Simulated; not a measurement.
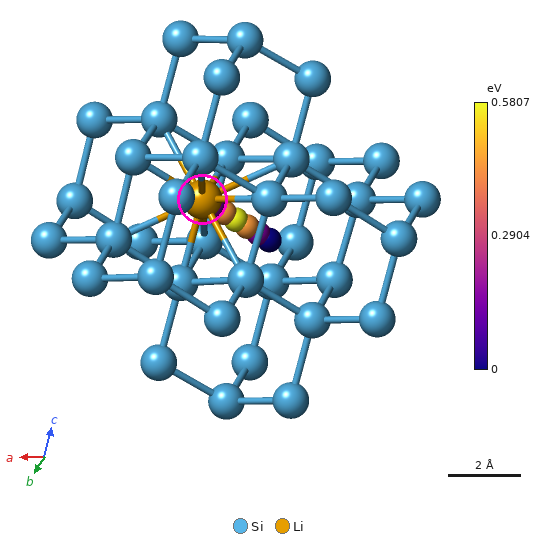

A search for the minimum-energy path of a defect cell of composition LiSi32 (33 atoms in the cell) by the nudged elastic band. Images are numbered from 0 (start) to 6 (end). The start is drawn whole; smaller spheres mark the moving atoms (Li) in the later images, joined by lines and coloured by the energy of the image relative to the start. A ball-and-stick model of the atoms within 5.4 Å of the middle of the path, seen from a free direction. The moving atom is ringed, with any periodic copies. Bonds to atoms that aren't drawn are left out.

Theory: DFT PBE, scalar-relativistic, plane waves, PAW. Run with plane-wave cutoff 420 eV; k-point mesh 2 × 2 × 2; Gaussian smearing 0.02 eV; 5 movable images; climbing image.

### What moves, how far, and at what cost in energy?

The Li atom travels furthest, 2.37 Å from end to end, along [−1 −1 −1], on a straight line. At the highest image its nearest neighbour (Si) is 2.36 Å away, against 2.45 Å at the start, and the surrounding atoms stand up to 0.05 Å off the mean of their end positions. The barrier is about 0.58 eV in both directions, with image 3 at the top; the ends have the same energy. The band converged in 3 iterations, with a climbing image at the top.

Timing: a run of the PBE path search behind this (33 atoms in its input) took 88 s of wall time on 4 threads of Intel Xeon 6975P-C (Granite Rapids), with a peak memory of 2.8 GiB. The command was `dft run input.yaml --threads 4 --pin off --max-ram 8192MiB --backend cpu --events-out ev --progress --plain --runs-dir out`. The host was shared, so the time is rough. The program was a development build.
